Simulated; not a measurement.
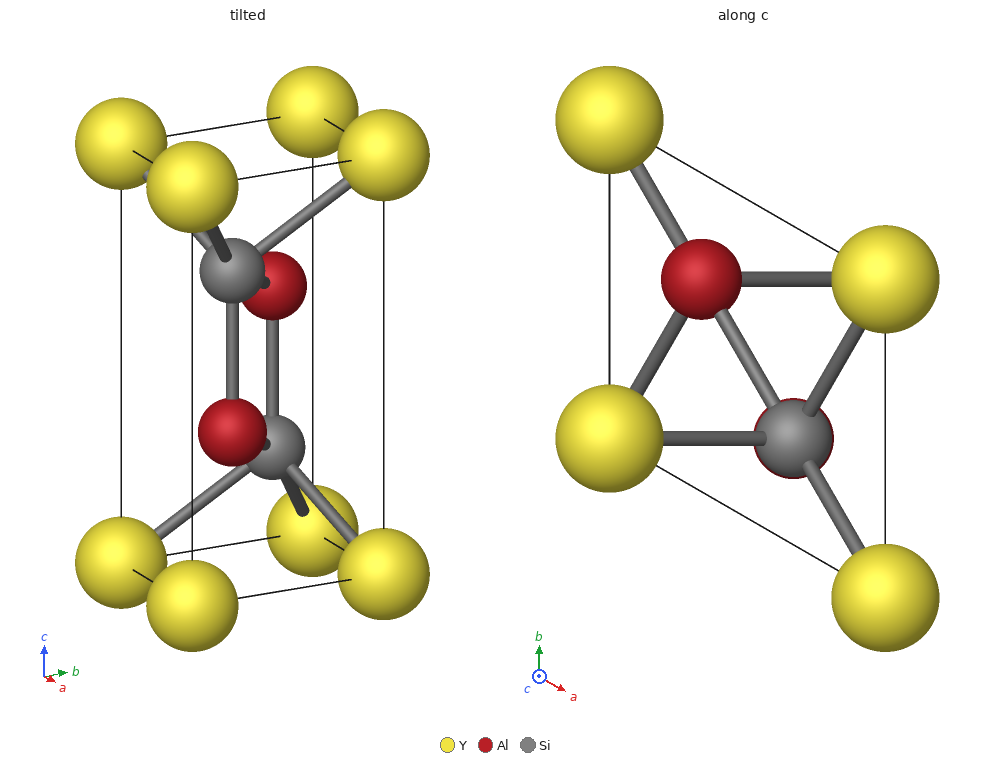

The crystal in a ball-and-stick representation, seen slightly off an axis and along the c axis. Lines trace the edges of the conventional unit cell. Cell: a = 4.20 Å, b = 4.20 Å, c = 6.58 Å, α = 90.00°, β = 90.00°, γ = 120.00°.

Origin of the cell: a structure as deposited in the Crystallography Open Database. Earlier steps of the study may have refined or changed the cell and positions. The program was used for an electronic-structure calculation on it.

**State composition, symmetry and coordination.**

The solid is YAl₂Si₂. Space group P-3m1 (No. 164), lattice primitive hexagonal. Prototype: CaAl₂Si₂ type. Atoms per cell: 5 (1 Y, 2 Al, 2 Si). Y is coordinated by six Si in an octahedral arrangement at about 3.0 Å. Each Al atom is coordinated by four Si in a distorted tetrahedral arrangement at about 2.5 Å. Each Si is bonded to four Al and three Y (about 2.5 Å to Al, 3.0 Å to Y). The bonds build a three-dimensional framework.

Setup: DFT r2SCAN, scalar-relativistic, plane waves, PAW; a cutoff energy of 500 eV, Brillouin-zone sampling on a 12×12×6 mesh, Gaussian smearing of 0.1 eV, no spin polarisation.

**Predict the gap.**

No gap: in this calculation bands cross the Fermi level.

**How are the electrons shared out in a Bader analysis?**

Y +1.63 e; Al +1.78 e; Si -2.60 e.

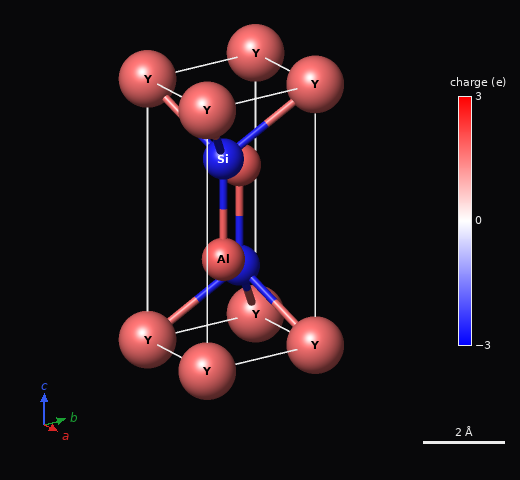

The atoms coloured by those charges. The run's cell of 5 atoms is drawn.

**Do the forces and the stress vanish for this geometry?**

No. The largest force is 0.14 eV/Å, on Si. The pressure is -0.6 GPa, so the cell would contract.

The r2SCAN single point behind this (5 atoms in its input) took 5.7 min on one thread of Intel Xeon at 2.5 GHz (Skylake/Cascade Lake), with a peak memory of 0.92 GiB. The command was `dft run input.yaml --threads 1 --pin off --max-ram 2560MiB --backend cpu --events-out ev --progress --plain --runs-dir out`. The host was shared with other jobs. The program was a development build.
